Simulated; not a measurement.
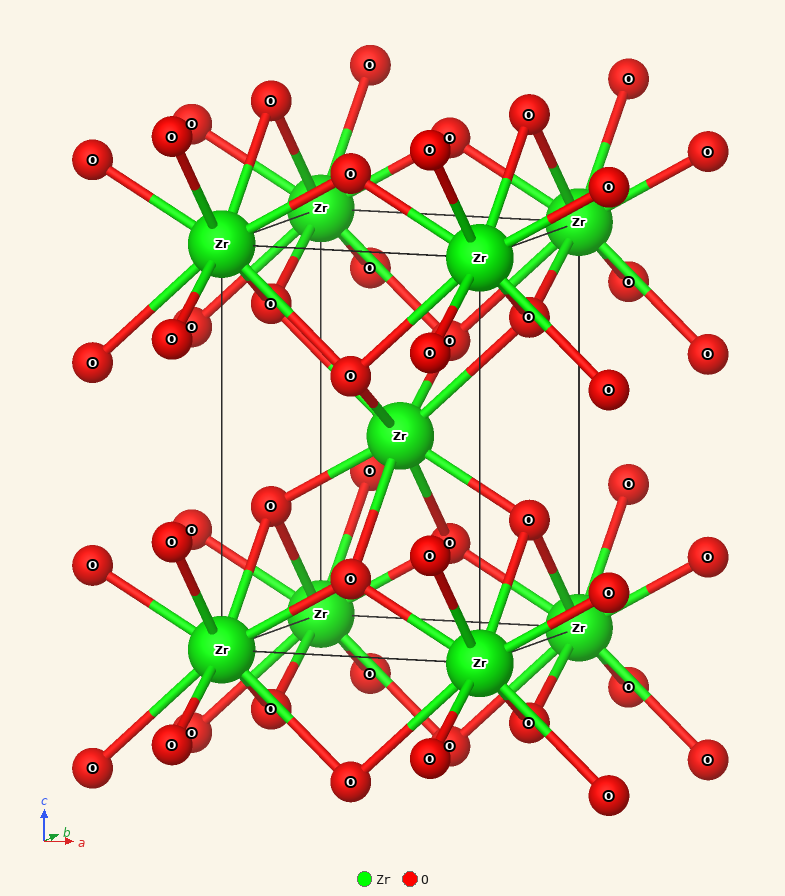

Shown here is a ball-and-stick view of the crystal, taken slightly off an axis. The outline marks the conventional unit cell. Some neighbours outside the box are added.

ZrO2, space group P4_2/nmc (No. 137), a = 3.60 Å, b = 3.60 Å, c = 5.33 Å, α = 90.00°, β = 90.00°, γ = 90.00°.

All computed values are from DFT, r2SCAN with spin-orbit coupling, plane waves, PAW. Settings: a kinetic-energy cutoff of 500 eV, 8×8×6 k-points, no moments seeded, so the run stays non-magnetic, spinor wavefunctions.

Q: Predict the gap.

A: An insulator at this level, with a gap of 4.67 eV, indirect; the smallest direct gap is 4.73 eV.

Q: Give the pressure and its sign.

A: The computed pressure is -2.5 GPa (stretched: it would shrink). The stress isn't hydrostatic: its largest component is 5.3 GPa.

Provenance: a structure listed in the Materials Project. The cell was then strained or its atoms displaced on purpose. It went into a calculation with the program.

Timing: the run behind this (6 atoms in its input) took 17 s of wall time on one NVIDIA H100 GPU, with 2 threads of AMD EPYC 7R13 (Zen 3). The host was shared, so the time is rough. The program was a development build.
